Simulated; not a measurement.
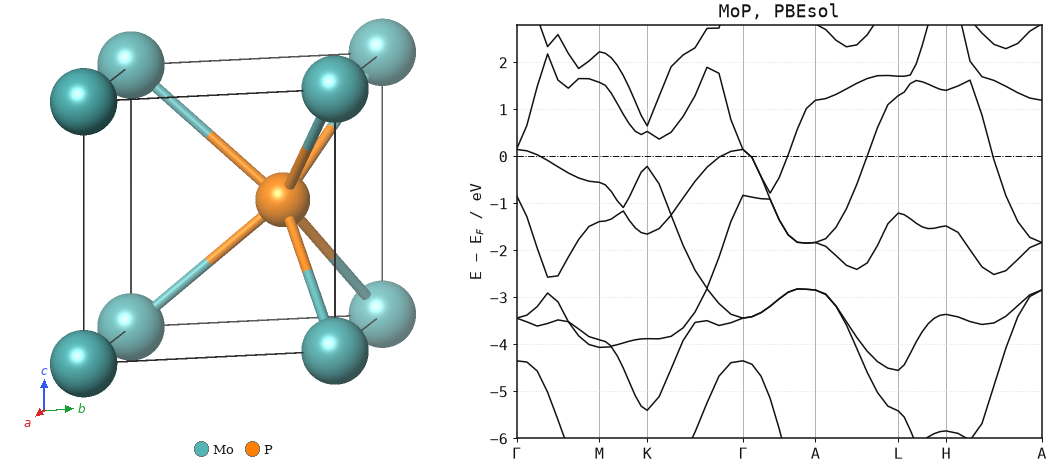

Band structure of MoP, space group P-6m2 (No. 187), 2 atoms in the cell (a = 3.223 Å, c = 3.191 Å (hexagonal axes)), beside the structure. Method: PBEsol, all-electron LAPW, no spin polarisation, no spin-orbit coupling, 8×8×6 k mesh, Fermi-Dirac smearing of 0.05 eV. Energies are counted from the Fermi level. The path runs straight from each named point to the next.

A metal: 2 bands cross the Fermi level along this path. Bands cross the Fermi level on Γ–M, K–Γ, Γ–A, A–L and H–A, and not on M–K and L–H. At Γ the nearest levels lie 0.83 eV below and 0.15 eV above the Fermi level.

The k mesh is thin for a metal, so its Fermi level is uncertain. The cell is at −4 GPa in this functional. Bands are joined in order of energy, so crossings between the computed points show as kinks or gaps.

Run time: the PBEsol band structure behind this (2 atoms in its input) took 16 s (wall time) on one thread of Arm Neoverse V1, with a peak memory of 0.28 GiB. The host was shared, so the time is rough. The program was a development build.
